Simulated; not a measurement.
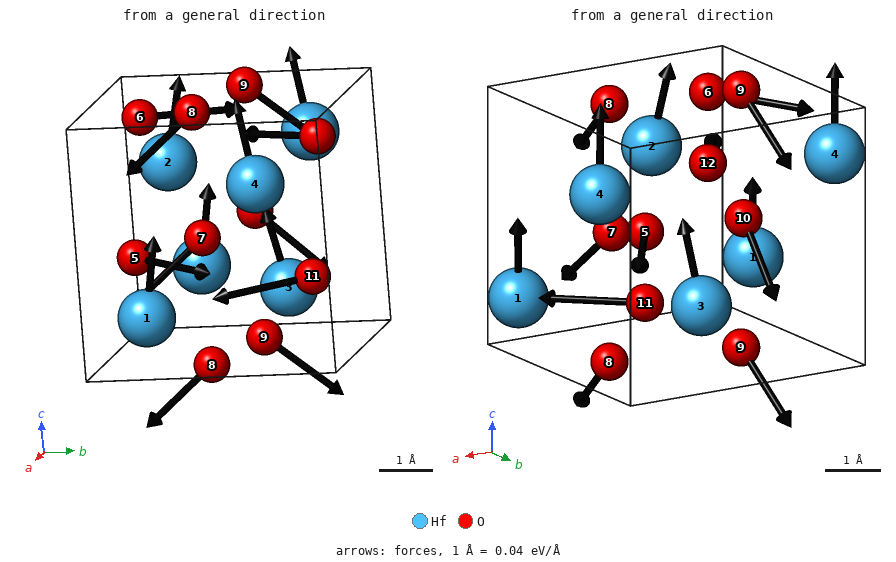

The figure gives a spheres-only picture of the atoms, viewed from two general directions. Lines trace the edges of the simulation cell. The arrows are the computed forces on the atoms.

System: HfO2. Calculation details: unnamed code, DFT, PBE, plane waves, PAW; plane waves to 420 eV, a 6×6×6 sampling of the Brillouin zone, Fermi-Dirac smearing of 0.02 eV, no spin polarisation.

Has this structure been optimised to equilibrium?

No. The atoms still feel forces of up to about 0.072 eV/Å, above a usual threshold of 0.01 to 0.03 eV/Å.

It goes back to a structure listed in the Materials Project. The cell was then strained or its atoms displaced on purpose. It was run through an electronic-structure code as a DFT input.

Time and hardware: the PBE single point behind this (12 atoms in its input) took 4.4 s (wall time) on one NVIDIA H100 GPU, with 2 threads of AMD EPYC 7R13 (Zen 3). The host was shared, so the time is rough. The program was a development build.
